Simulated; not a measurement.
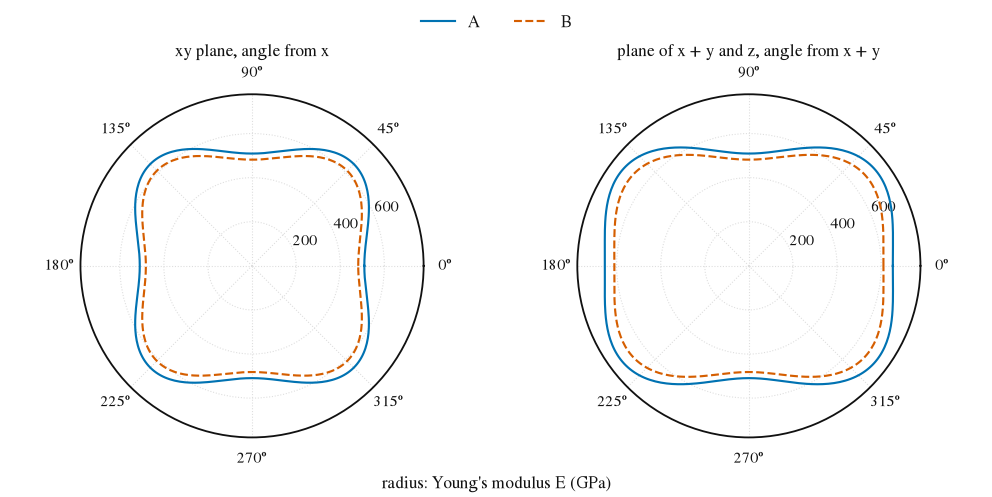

The figure compares two calculations of the directional Young's modulus. The first is for Ir, space group Fm-3m (No. 225).

The given structure:
```yaml
crystal:
  lattice:
    - [0.00000, 1.91119, 1.91119]
    - [1.91119, 0.00000, 1.91119]
    - [1.91119, 1.91119, 0.00000]
  atoms:
    - { symbol: Ir, position: [0.00000, 0.00000, 0.00000] }
```

Computed with an electronic-structure code: elastic stress-strain coefficients at zero temperature from small strains of the given cell, Voigt order xx yy zz yz xz xy, Cartesian axes of the cell vectors; plane waves with PAW datasets, Γ-centred k mesh. Level: PBE, no spin polarisation.

wave cutoff 420 eV; k mesh 20×20×20; occupations Fermi–Dirac; smearing width 0.15 eV; ions relaxed; strain amplitude 0.005.

In the second, the cell is expanded by 1.8 % in volume, to 14.21 Å³/atom.

> Which of A and B is the second calculation, and what did the change do?

B. The bulk modulus falls from 418.5 to 384.3 GPa (−8.2 %), the shear modulus falls from 251.6 to 236.4 GPa (−6.0 %), the least Young's modulus over all directions falls from 509.3 to 481.6 GPa (−5.4 %) and the largest falls from 720.6 to 670.0 GPa (−7.0 %). The shift of the bulk modulus amounts to a pressure derivative K′ = −d ln K/d ln V of 4.90.

For both, limits of the calculation: metal sensitive to the k mesh.

Of two timed runs behind this (PBE elastic-constant), the shorter took 45 s of wall time and the longer 52 s, on one thread of Intel Xeon 6975P-C (Granite Rapids). Launch command: `dft run input.yaml --threads 1 --pin off --max-ram 3072MiB --backend cpu --events-out ev --progress --plain --runs-dir out`. The hosts were shared with other jobs. The program was a development build.
